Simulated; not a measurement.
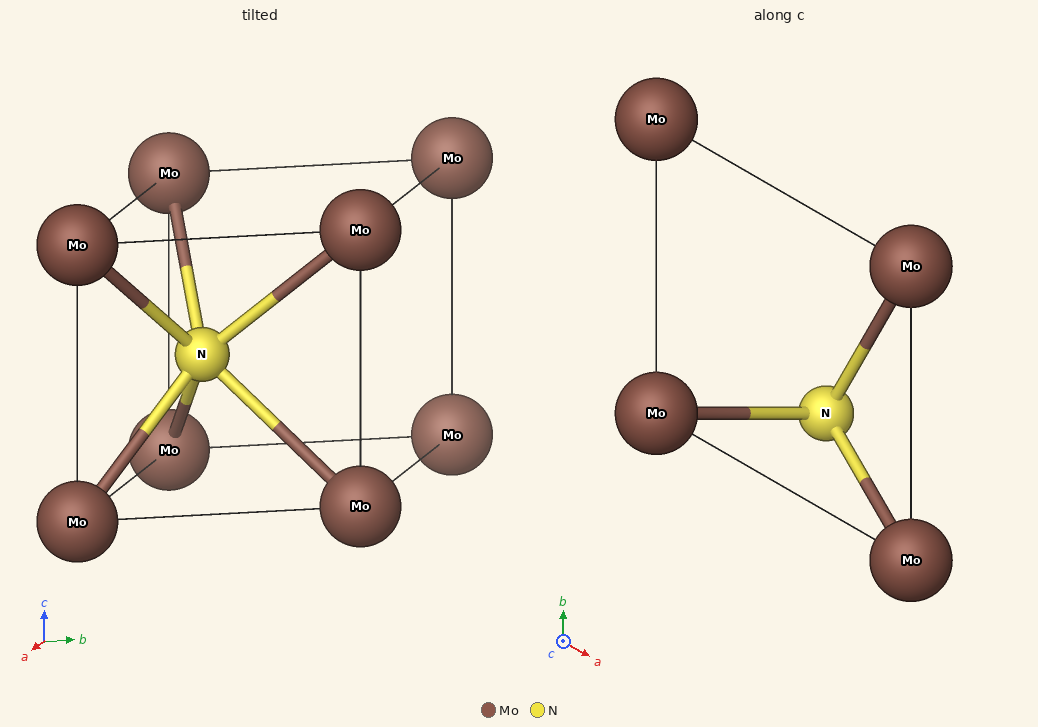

An orthographic ball-and-stick view of the structure, slightly off an axis and along the c axis. The edges of the conventional unit cell are marked. Cell: a = 2.86 Å, b = 2.86 Å, c = 2.84 Å, α = 90.00°, β = 90.00°, γ = 120.00°.

Provenance: a structure listed in the Materials Project. Earlier steps of the study may have refined or changed the cell and positions. The program was used for an electronic-structure calculation on it.

Question: State composition, symmetry and coordination.

Answer: Its composition is MoN. The structure has P-6m2 (No. 187) symmetry and a primitive hexagonal lattice. It belongs to the family called tungsten carbide (WC) type. Cell content 1 Mo, 1 N; Z = 1. Mo is coordinated by six N in a trigonal prismatic arrangement at about 2.2 Å. The coordination shell of N holds six Mo in a trigonal prismatic arrangement at about 2.2 Å. Not all metal-metal contacts are counted. The bonds build a three-dimensional framework.

The calculation used an electronic-structure code, DFT r2SCAN, scalar-relativistic, plane waves, PAW, with E_cut = 500 eV, Brillouin-zone sampling on an 18×18×14 mesh, Gaussian smearing of 0.1 eV, no spin polarisation.

Question: Does it come out as a metal, or with a gap?

Answer: A metal: bands cross the Fermi level.

Question: What charge does Bader's analysis assign to each element?

Answer: Mo +1.40 e; N -1.40 e.

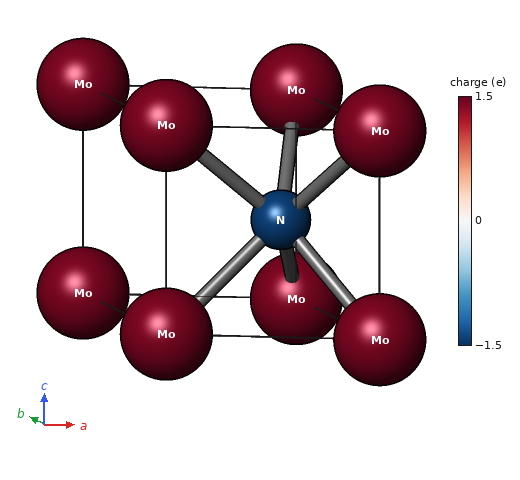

The atoms coloured by those charges. The run's cell of 2 atoms is drawn.

Question: Does this geometry sit at a stationary point of the energy?

Answer: Yes. All forces vanish to within 0.01 eV/Å. The pressure is 0.0 GPa, close to zero.

Run time: the r2SCAN single point behind this (2 atoms in its input) took 52 s of wall time on one thread of Intel Xeon Platinum 8488C (Sapphire Rapids). Launch command: `dft run input.yaml --threads 1 --pin off --max-ram 2560MiB --backend cpu --events-out ev --progress --plain --runs-dir out`. The host was shared, and the program was a development build.
